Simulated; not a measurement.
## Ti$_{8}$HO$_{16}$ (charge +1): nudged elastic band (part 1 of 3)

System: Ti$_{8}$HO$_{16}$ (defect cell, 25 atoms in the cell, total charge +1).
Method: DFT PBE, scalar-relativistic, plane waves, PAW, no spin polarisation.

The structure derives from an entry of the Crystallography Open Database. Figures and captions count atoms from 1; the log counts them from 0 in places.

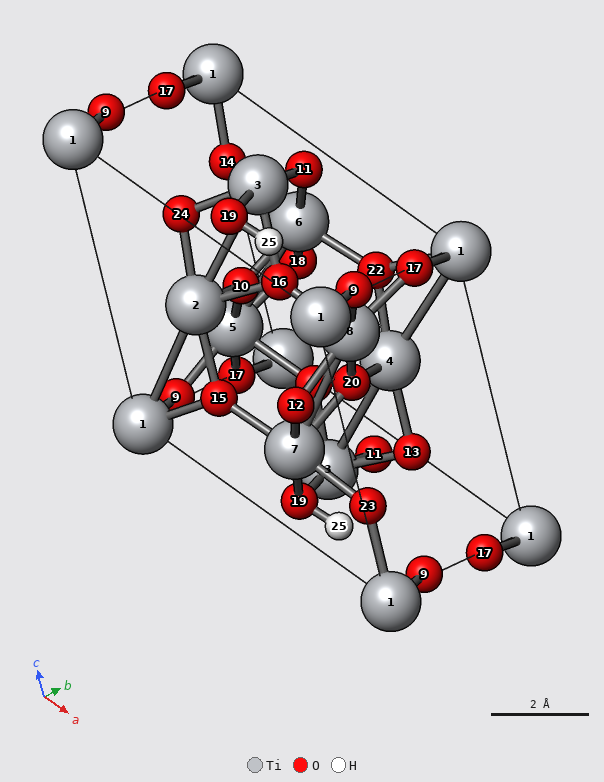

The starting structure (ball-and-stick view of the cell of the calculation, seen slightly off an axis; atoms are numbered from 1 in the order of the input). An atom can appear more than once, as a periodic image.

## Key numbers

```json
{"quantity": "outcome", "value": "converged"}
{"quantity": "highest image above the start", "value": "0.412 eV"}
{"quantity": "highest image above the end", "value": "0.412 eV"}
{"quantity": "electrons treated", "value": "192"}
{"quantity": "hardware", "value": "4 threads of Arm Neoverse N1, 90 GiB of memory available, shared host"}
{"quantity": "wall time", "value": "38 min (CPU time 1.6 h)"}
{"quantity": "peak memory", "value": "2.6 GiB"}
```

## Remarks

The cell is charged and computed with a neutralising background, so its energy and pressure depend on the cell and aren't those of a real crystal. The order of the saddle point was not checked.

## Input
```yaml
crystal:
  lattice:
    - [4.6432750182, -4.6432750182, 0.0]
    - [4.6432750182, 4.6432750182, 0.0]
    - [-4.6432750182, 0.0, 5.9277640358]
  atoms:
    - { symbol: Ti, position: [1.0240694077, -0.0024624059, -0.0007712054] }
    - { symbol: Ti, position: [0.2419740808, 0.2382407491, 0.4984669916] }
    - { symbol: Ti, position: [0.4737689142, 0.5228239733, -0.0006230033] }
    - { symbol: Ti, position: [0.7438198248, 0.7385782641, 0.5000628042] }
    - { symbol: Ti, position: [0.1010410364, 0.6250996006, 0.245106706] }
    - { symbol: Ti, position: [0.375675718, 0.853247205, 0.7325616291] }
    - { symbol: Ti, position: [0.6415865385, 0.1204435878, 0.2672906876] }
    - { symbol: Ti, position: [0.855085075, 0.3794021821, 0.7548007103] }
    - { symbol: O, position: [-0.0148686946, 0.3042785306, 0.0001899998] }
    - { symbol: O, position: [0.2463403898, 0.5536170354, 0.4964222506] }
    - { symbol: O, position: [0.4954960891, 0.8124297261, 7.367e-06] }
    - { symbol: O, position: [0.7494677553, 0.0572572655, 0.5036469743] }
    - { symbol: O, position: [0.8193257679, 0.635715806, 0.2506836266] }
    - { symbol: O, position: [0.0775629013, 0.8824204785, 0.7514394263] }
    - { symbol: O, position: [0.32582079, 0.1309112821, 0.2484865043] }
    - { symbol: O, position: [0.5686778981, 0.3852260492, 0.7498319327] }
    - { symbol: O, position: [0.0076082394, 0.6952859364, -7.367e-06] }
    - { symbol: O, position: [0.2564241304, 0.9451822026, 0.5004565967] }
    - { symbol: O, position: [0.5365587538, 0.2080473492, 0.0002351733] }
    - { symbol: O, position: [0.7556513571, 0.4447721478, 0.4996974858] }
    - { symbol: O, position: [0.4306604963, 0.6221756548, 0.2510751715] }
    - { symbol: O, position: [0.6832502524, 0.8696332858, 0.7498228274] }
    - { symbol: O, position: [0.9331785798, 0.1199033925, 0.2504754018] }
    - { symbol: O, position: [0.179272476, 0.3709331166, 0.748734951] }
    - { symbol: H, position: [0.6862937902, 0.2261273019, 0.0008683513] }
total_charge: 1
basis:
  ecutwfc: 420
  xc_grid: 2
kpoints:
  mp_grid: { grid: [3, 3, 3], shift: [0.0, 0.0, 0.0] }
hamiltonian:
  xc: pbe
scf:
  occupations: { method: gaussian, width: 0.02 }
output:
  forces: true
neb:
  images: 5
  f_tol: 0.05
  max_iterations: 70
  order_check: false
  final_atoms:
    - { symbol: Ti, position: [1.0256080824, -0.0234469766, -0.0006230033] }
    - { symbol: Ti, position: [0.2562429794, 0.2614845401, 0.5000628042] }
    - { symbol: Ti, position: [0.4751593869, 0.5016912005, -0.0007712054] }
    - { symbol: Ti, position: [0.7564929109, 0.7602262425, 0.4984669916] }
    - { symbol: Ti, position: [0.1257041492, 0.6468470998, 0.2672906876] }
    - { symbol: Ti, position: [0.3997156352, 0.8753985282, 0.7548007103] }
    - { symbol: Ti, position: [0.6440656696, 0.1200071053, 0.245106706] }
    - { symbol: Ti, position: [0.8568859111, 0.3793144241, 0.7325616291] }
    - { symbol: O, position: [-0.0363235805, 0.2921878241, 0.0002351733] }
    - { symbol: O, position: [0.2440461287, 0.554925338, 0.4996974858] }
    - { symbol: O, position: [0.4923843937, 0.8047066967, -7.367e-06] }
    - { symbol: O, position: [0.7440324662, 0.055274394, 0.5004565967] }
    - { symbol: O, position: [0.817296822, 0.6305720093, 0.2504754018] }
    - { symbol: O, position: [0.069462475, 0.8778018344, 0.748734951] }
    - { symbol: O, position: [0.3204146752, 0.1288995167, 0.2510751715] }
    - { symbol: O, position: [0.566572575, 0.3801895417, 0.7498228274] }
    - { symbol: O, position: [0.0045112778, 0.6875776409, 7.367e-06] }
    - { symbol: O, position: [0.254179219, 0.9463897088, 0.5036469743] }
    - { symbol: O, position: [0.5150586943, 0.1959114692, 0.0001899998] }
    - { symbol: O, position: [0.7500818608, 0.4428052152, 0.4964222506] }
    - { symbol: O, position: [0.4226657143, 0.6175752222, 0.2484865043] }
    - { symbol: O, position: [0.6811540346, 0.8646058835, 0.7498319327] }
    - { symbol: O, position: [0.9313578586, 0.1149678205, 0.2506836266] }
    - { symbol: O, position: [0.173876525, 0.3690189478, 0.7514394263] }
    - { symbol: H, position: [0.8145745611, 0.2747410494, 0.0008683513] }
```

Run as:
```bash
dft run input.yaml --threads 4 --pin off --max-ram 10240MiB --backend cpu --events-out ev --progress --plain --runs-dir out
```

## The program's output
```
Warning: neb: disabling space-group detection — the band's intermediate images generally break the endpoint symmetry, so no spatial operation reduces the k-mesh or symmetrises the density, except that a semilocal band can use its path's symmetry ahead of convergence; time reversal is kept, so that k and −k are solved as one point where they differ and the mesh holds both, and exact exchange and, on two spinor components, a DFT+U term hold to it where the run has them: on two components no moment then forms, and a state that bears one, which a typed moment (crystal.atoms[].spin; refused beside efield: under a hybrid functional) reaches, can lie lower, under hf by electronvolts; crystal.symmetry.detect: false (a key that needs symmetry detection or time reversal refuses this as the deck is read) with time_reversal: false beside it drops time reversal too
Engine: dft, aarch64-unknown-linux-gnu
Pseudopotentials: kind: paw
Pseudopotential: Ti, paw, valence charge 12, recommended cutoff 420 eV (normal), Ti.paw
Pseudopotential: O, paw, valence charge 6, recommended cutoff 420 eV (normal), O.paw
Pseudopotential: H, paw, valence charge 1, recommended cutoff 420 eV (normal), H.paw
Functional definition: PBE
  parameter kappa = 0.804
  parameter beta = 0.06672455060314922
  exchange = pbe_x(kappa = kappa, mu = beta*pi^2/3)
  correlation = pbe_c(beta = beta)
parallel-image band execution: 4 concurrent image workers
NEB image 0
Crystal: 25 atoms, lattice volume = 255.605 Å³
Basis set: ecut = 420 eV, 4995 PW (Γ), exchange–correlation on 90×90×108 points (8 copies of the dense FFT grid, shifted against one another)
Bands: 121, of which v1, the nominal top of the filled ones, is band 96 counted from 1 (95 counted from 0)
Symmetry: 1 space group operations
k-points: 14 of 27 (time reversal used)
Non-local potential: Ti, projectors of the file, l = 0: 3, l = 1: 2, l = 2: 3, l = 3: 1
Non-local potential: O, projectors of the file, l = 0: 2, l = 1: 2, l = 2: 1
Non-local potential: H, projectors of the file, l = 0: 2, l = 1: 1
PAW form: soft (Blöchl's): semilocal exchange-correlation on the pseudo side does not see the compensation charge
PAW one-centre angular grid: Ti, 590 points (default); XC on 64 Gauss nodes
PAW one-centre angular grid: O, 110 points (default); XC on 64 Gauss nodes
PAW one-centre angular grid: H, 110 points (default); XC on 64 Gauss nodes
Initial density: superposition of atomic densities (neutral atoms scaled as one to the charged cell's electrons: chi_scale 0, normalization atom), corrected by the library's trained network
Initial wavefunctions: pseudopotential atomic-orbital guess
Functional: x = pbe(κ = 0.804, μ = 0.2195149727645171), c = pbe(β = 0.06672455060314922)
SCF iter   1: F=—  HF=-29135.807645 eV  |F-HF|=—  |Δ(HF+E_count)|=         —  Δρ=9.80e-3  dr2=2.32e-1  ethr=1.77e-3  ⟨swp⟩=4.9  Hψ=6322  notcnv=0  defer=57
preconditioner: auto → Resta (q_TF=auto, 2.601 Å⁻¹)  ε∞=8.7  [insulator: Δε(μ)=1.981 eV  Ē_g=9.482 eV  σ=0.020 eV  W_gap=1.00  n_scr=68 (ndim 8)  ℏωp=26.3 eV  f_vac=0.021  D(μ)=0.00/eV (n_scr^D=0)  ε∞_Penn≈8.7]
SCF iter   2: F=—  HF=-29135.756526 eV  |F-HF|=—  |Δ(HF+E_count)|=   5.11e-2  Δρ=4.86e-3  dr2=4.71e-2  ethr=1.21e-4  ⟨swp⟩=3.0  Hψ=3377  notcnv=0  defer=265
SCF iter   3: F=—  HF=-29135.752206 eV  |F-HF|=—  |Δ(HF+E_count)|=   4.32e-3  Δρ=2.19e-3  dr2=1.50e-2  ethr=2.45e-5  ⟨swp⟩=2.2  Hψ=2401  notcnv=0  defer=265
SCF iter   4: F=—  HF=-29135.751343 eV  |F-HF|=—  |Δ(HF+E_count)|=   8.63e-4  Δρ=6.78e-4  dr2=1.47e-3  ethr=7.83e-6  ⟨swp⟩=2.0  Hψ=2171  notcnv=0  defer=265
SCF iter   5: F=—  HF=-29135.751666 eV  |F-HF|=—  |Δ(HF+E_count)|=   3.23e-4  Δρ=3.84e-4  dr2=3.45e-4  ethr=7.67e-7  ⟨swp⟩=2.0  Hψ=2410  notcnv=0  defer=265
SCF iter   6: F=—  HF=-29135.751677 eV  |F-HF|=—  |Δ(HF+E_count)|=   1.13e-5  Δρ=1.63e-4  dr2=7.77e-5  ethr=1.80e-7  ⟨swp⟩=2.0  Hψ=2325  notcnv=0  defer=265
SCF iter   7: F=—  HF=-29135.751389 eV  |F-HF|=—  |Δ(HF+E_count)|=   2.88e-4  Δρ=8.62e-5  dr2=2.56e-5  ethr=4.04e-8  ⟨swp⟩=2.0  Hψ=2376  notcnv=0  defer=265
SCF iter   8: F=—  HF=-29135.751393 eV  |F-HF|=—  |Δ(HF+E_count)|=   4.05e-6  Δρ=3.23e-5  dr2=3.17e-6  ethr=1.33e-8  ⟨swp⟩=2.0  Hψ=2343  notcnv=0  defer=265
SCF iter   9: F=—  HF=-29135.751394 eV  |F-HF|=—  |Δ(HF+E_count)|=   9.47e-7  Δρ=1.68e-5  dr2=7.20e-7  ethr=1.65e-9  ⟨swp⟩=2.0  Hψ=2295  notcnv=0  defer=265
SCF iter  10: F=—  HF=-29135.751394 eV  |F-HF|=—  |Δ(HF+E_count)|=   8.88e-8  Δρ=6.45e-6  dr2=1.05e-7  ethr=3.75e-10  ⟨swp⟩=2.0  Hψ=2296  notcnv=0  defer=265
SCF iter  11: F=-29135.751394 eV  HF=-29135.751394 eV  |F-HF|=1.70e-8  |Δ(HF+E_count)|=   7.97e-8  Δρ=3.32e-6  dr2=3.46e-8  ethr=5.21e-11  ⟨swp⟩=4.0  Hψ=5088  notcnv=0
SCF 1 converged in 11 iterations: F = -29135.751394 eV  dr2 = 3.46e-8
  greatest PAW one-centre occupation: 0.999 electrons in one spin orbital (limit 2), on the Ti atom at site 3 (counted from 0), in its partial waves of l = 0
NSCF: frozen V_eff on 14 k-points
NEB image 6
SCF iter   1: F=—  HF=-29135.807546 eV  |F-HF|=—  |Δ(HF+E_count)|=         —  Δρ=9.80e-3  dr2=2.32e-1  ethr=1.77e-3  ⟨swp⟩=4.9  Hψ=6320  notcnv=0  defer=60
SCF iter   2: F=—  HF=-29135.756449 eV  |F-HF|=—  |Δ(HF+E_count)|=   5.11e-2  Δρ=4.86e-3  dr2=4.71e-2  ethr=1.21e-4  ⟨swp⟩=3.0  Hψ=3375  notcnv=0  defer=265
SCF iter   3: F=—  HF=-29135.752136 eV  |F-HF|=—  |Δ(HF+E_count)|=   4.31e-3  Δρ=2.19e-3  dr2=1.50e-2  ethr=2.45e-5  ⟨swp⟩=2.2  Hψ=2401  notcnv=0  defer=265
SCF iter   4: F=—  HF=-29135.751278 eV  |F-HF|=—  |Δ(HF+E_count)|=   8.58e-4  Δρ=6.78e-4  dr2=1.47e-3  ethr=7.83e-6  ⟨swp⟩=2.0  Hψ=2170  notcnv=0  defer=265
SCF iter   5: F=—  HF=-29135.751600 eV  |F-HF|=—  |Δ(HF+E_count)|=   3.21e-4  Δρ=3.84e-4  dr2=3.45e-4  ethr=7.66e-7  ⟨swp⟩=2.0  Hψ=2410  notcnv=0  defer=265
SCF iter   6: F=—  HF=-29135.751612 eV  |F-HF|=—  |Δ(HF+E_count)|=   1.26e-5  Δρ=1.63e-4  dr2=7.76e-5  ethr=1.80e-7  ⟨swp⟩=2.0  Hψ=2325  notcnv=0  defer=265
SCF iter   7: F=—  HF=-29135.751389 eV  |F-HF|=—  |Δ(HF+E_count)|=   2.23e-4  Δρ=8.63e-5  dr2=2.56e-5  ethr=4.04e-8  ⟨swp⟩=2.0  Hψ=2376  notcnv=0  defer=265
SCF iter   8: F=—  HF=-29135.751393 eV  |F-HF|=—  |Δ(HF+E_count)|=   4.06e-6  Δρ=3.23e-5  dr2=3.17e-6  ethr=1.33e-8  ⟨swp⟩=2.0  Hψ=2345  notcnv=0  defer=265
SCF iter   9: F=—  HF=-29135.751394 eV  |F-HF|=—  |Δ(HF+E_count)|=   9.47e-7  Δρ=1.68e-5  dr2=7.21e-7  ethr=1.65e-9  ⟨swp⟩=2.0  Hψ=2295  notcnv=0  defer=265
SCF iter  10: F=—  HF=-29135.751394 eV  |F-HF|=—  |Δ(HF+E_count)|=   8.93e-8  Δρ=6.45e-6  dr2=1.05e-7  ethr=3.76e-10  ⟨swp⟩=2.0  Hψ=2296  notcnv=0  defer=265
SCF iter  11: F=-29135.751394 eV  HF=-29135.751394 eV  |F-HF|=1.67e-8  |Δ(HF+E_count)|=   7.96e-8  Δρ=3.31e-6  dr2=3.43e-8  ethr=5.21e-11  ⟨swp⟩=4.0  Hψ=5088  notcnv=0
SCF 2 converged in 11 iterations: F = -29135.751394 eV  dr2 = 3.43e-8
[... from here on the iterations of each SCF are left out, up to the last one ...]
NSCF: frozen V_eff on 14 k-points
NEB end point (image 0): max|allowed force component| = 1.422e-2 eV/Å (the criterion of neb.relax_end_points is 1.000e-2)
NEB end point (image 6): max|allowed force component| = 1.422e-2 eV/Å (the criterion of neb.relax_end_points is 1.000e-2)
NEB image 1
preconditioner: auto → Resta (q_TF=auto, 2.601 Å⁻¹)  ε∞=8.8  [insulator: Δε(μ)=1.961 eV  Ē_g=9.428 eV  σ=0.020 eV  W_gap=1.00  n_scr=68 (ndim 8)  ℏωp=26.3 eV  f_vac=0.021  D(μ)=0.00/eV (n_scr^D=0)  ε∞_Penn≈8.8]
SCF 3 converged in 11 iterations: F = -29135.374746 eV  dr2 = 3.19e-8
NEB image 2
preconditioner: auto → Resta (q_TF=auto, 2.601 Å⁻¹)  ε∞=8.8  [insulator: Δε(μ)=1.953 eV  Ē_g=9.385 eV  σ=0.020 eV  W_gap=1.00  n_scr=68 (ndim 8)  ℏωp=26.3 eV  f_vac=0.021  D(μ)=0.00/eV (n_scr^D=0)  ε∞_Penn≈8.8]
SCF 4 converged in 11 iterations: F = -29134.827285 eV  dr2 = 4.20e-8
NEB image 3
preconditioner: auto → Resta (q_TF=auto, 2.601 Å⁻¹)  ε∞=8.9  [insulator: Δε(μ)=1.953 eV  Ē_g=9.367 eV  σ=0.020 eV  W_gap=1.00  n_scr=68 (ndim 8)  ℏωp=26.3 eV  f_vac=0.021  D(μ)=0.00/eV (n_scr^D=0)  ε∞_Penn≈8.9]
SCF 5 converged in 11 iterations: F = -29134.597425 eV  dr2 = 4.07e-8
NEB image 4
SCF 6 converged in 11 iterations: F = -29134.827285 eV  dr2 = 4.18e-8
NEB image 5
SCF 7 converged in 11 iterations: F = -29135.374746 eV  dr2 = 3.17e-8
NEB iter   1: max|band force component| = 2.444e0 eV/Å  barrier→ = 1.1540 eV  barrier← = 1.1540 eV  Δτ_max = 0.1379 Å  (77 SCF iters)
NEB image 1
Initial density: handed on by an earlier stage of this run
Initial wavefunctions: those handed on with the density
preconditioner: auto → Resta (q_TF=auto, 2.601 Å⁻¹)  ε∞=8.6  [insulator: Δε(μ)=2.097 eV  Ē_g=9.554 eV  σ=0.020 eV  W_gap=1.00  n_scr=68 (ndim 8)  ℏωp=26.3 eV  f_vac=0.026  D(μ)=0.00/eV (n_scr^D=0)  ε∞_Penn≈8.6]
SCF 8 converged in 9 iterations: F = -29135.617964 eV  dr2 = 5.14e-8
NEB image 2
preconditioner: auto → Resta (q_TF=auto, 2.601 Å⁻¹)  ε∞=8.6  [insulator: Δε(μ)=2.118 eV  Ē_g=9.519 eV  σ=0.020 eV  W_gap=1.00  n_scr=68 (ndim 8)  ℏωp=26.3 eV  f_vac=0.026  D(μ)=0.00/eV (n_scr^D=0)  ε∞_Penn≈8.6]
SCF 9 converged in 10 iterations: F = -29135.298011 eV  dr2 = 3.88e-8
NEB image 3
preconditioner: auto → Resta (q_TF=auto, 2.601 Å⁻¹)  ε∞=8.6  [insulator: Δε(μ)=2.136 eV  Ē_g=9.503 eV  σ=0.020 eV  W_gap=1.00  n_scr=68 (ndim 8)  ℏωp=26.3 eV  f_vac=0.027  D(μ)=0.00/eV (n_scr^D=0)  ε∞_Penn≈8.6]
SCF 10 converged in 10 iterations: F = -29135.118359 eV  dr2 = 3.20e-8
NEB image 4
SCF 11 converged in 10 iterations: F = -29135.298011 eV  dr2 = 3.87e-8
NEB image 5
SCF 12 converged in 9 iterations: F = -29135.617964 eV  dr2 = 5.18e-8
NEB iter   2: max|band force component| = 1.878e0 eV/Å  barrier→ = 0.6330 eV  barrier← = 0.6330 eV  Δτ_max = 0.2000 Å  (48 SCF iters)
[... from here on the SCF iterations and repeated set-up lines of each step are left out, up to the last step ...]
NEB image 1
SCF 13 converged in 11 iterations: F = -29135.458857 eV  dr2 = 2.32e-8
NEB image 2
SCF 14 converged in 11 iterations: F = -29134.363058 eV  dr2 = 7.11e-8
NEB image 3
SCF 15 converged in 11 iterations: F = -29135.159621 eV  dr2 = 4.78e-8
NEB image 4
SCF 16 converged in 11 iterations: F = -29134.363011 eV  dr2 = 7.10e-8
NEB image 5
SCF 17 converged in 11 iterations: F = -29135.458856 eV  dr2 = 2.31e-8
NEB iter   3: max|band force component| = 1.215e1 eV/Å  barrier→ = 1.3884 eV  barrier← = 1.3884 eV  Δτ_max = 0.1017 Å  (55 SCF iters)
NEB image 1
SCF 18 converged in 11 iterations: F = -29135.642096 eV  dr2 = 2.05e-8
NEB image 2
SCF 19 converged in 11 iterations: F = -29134.987069 eV  dr2 = 8.07e-8
NEB image 3
SCF 20 converged in 9 iterations: F = -29135.324757 eV  dr2 = 9.21e-8
NEB image 4
SCF 21 converged in 11 iterations: F = -29134.987102 eV  dr2 = 8.14e-8
NEB image 5
SCF 22 converged in 11 iterations: F = -29135.642094 eV  dr2 = 2.03e-8
NEB iter   4: max|band force component| = 3.715e0 eV/Å  barrier→ = 0.7643 eV  barrier← = 0.7643 eV  Δτ_max = 0.1422 Å  (53 SCF iters)
NEB image 1
SCF 23 converged in 10 iterations: F = -29135.698809 eV  dr2 = 2.33e-8
NEB image 2
SCF 24 converged in 11 iterations: F = -29135.461011 eV  dr2 = 7.23e-8
NEB image 3
SCF 25 converged in 7 iterations: F = -29135.331620 eV  dr2 = 4.31e-8
NEB image 4
SCF 26 converged in 11 iterations: F = -29135.461031 eV  dr2 = 7.24e-8
```
